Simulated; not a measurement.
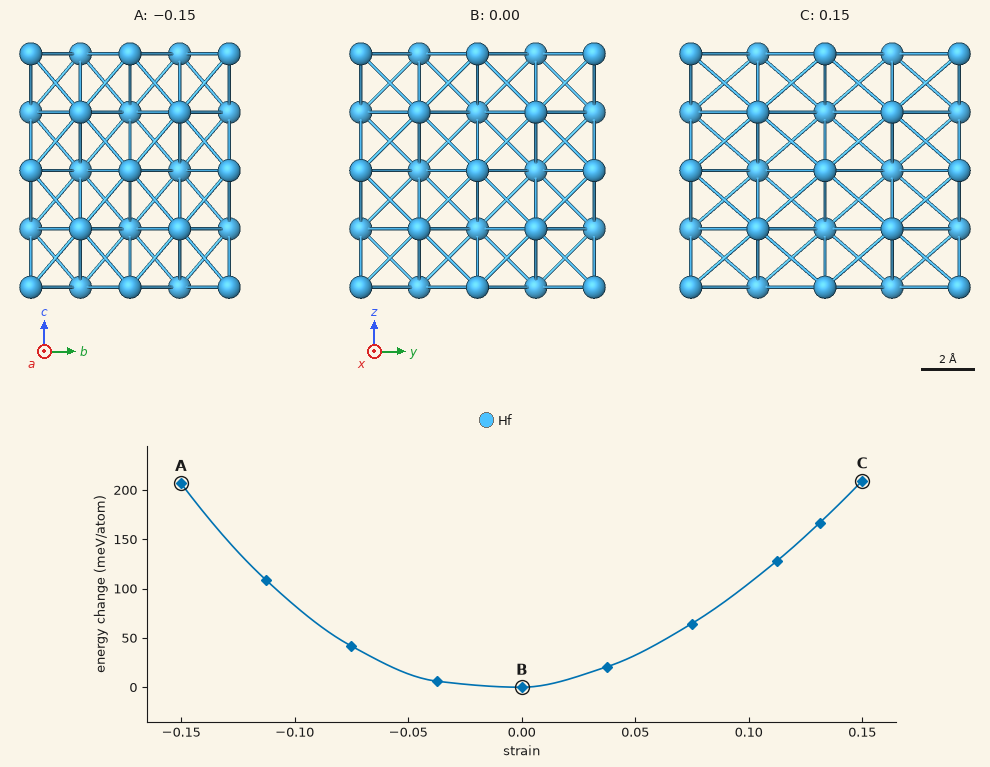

A scan of crystalline Hf (Fm-3m): the cell is strained along y alone, with the atoms kept at their fractional coordinates. x, y and z are the Cartesian axes of the input. The lettered frames are marked on the plot. A ball-and-stick model of the conventional cell (4 times the calculation's cell), repeated 2 × 2 × 2 with one cell outlined, seen along the a axis. Lengths and directions refer to the drawn axes.

Level of theory: DFT PBEsol, scalar-relativistic, plane waves, PAW. Set-up: plane-wave cutoff 420 eV; k-point mesh 18 × 18 × 18; occupations gaussian; smearing width 0.15 eV; no spin polarisation. Energies (free energies at the smearing named) are counted from the cell as listed in its source, which wasn't relaxed.

Question: Read off the main features of the energy profile.

Answer: The lowest computed point lies at the strain 0.00 (0.0 meV/atom). The unrelaxed reference is under a pressure of −1.5 GPa, which tilts the curve. The distortion takes the space group from Fm-3m to I4/mmm. At the strain −0.15 the cell of the drawing goes b 4.440 → 3.774 Å.

Cost: 10 of the runs behind this (PBEsol single point) took 2.9 to 11 s of wall time each (median 6.8 s), on one thread of Arm Neoverse V2. Launch command: `dft run input.yaml --threads 1 --pin off --max-ram 2560MiB --backend cpu --events-out ev --progress --plain --runs-dir out`. The hosts were shared, so the times are rough. The program was a development build.
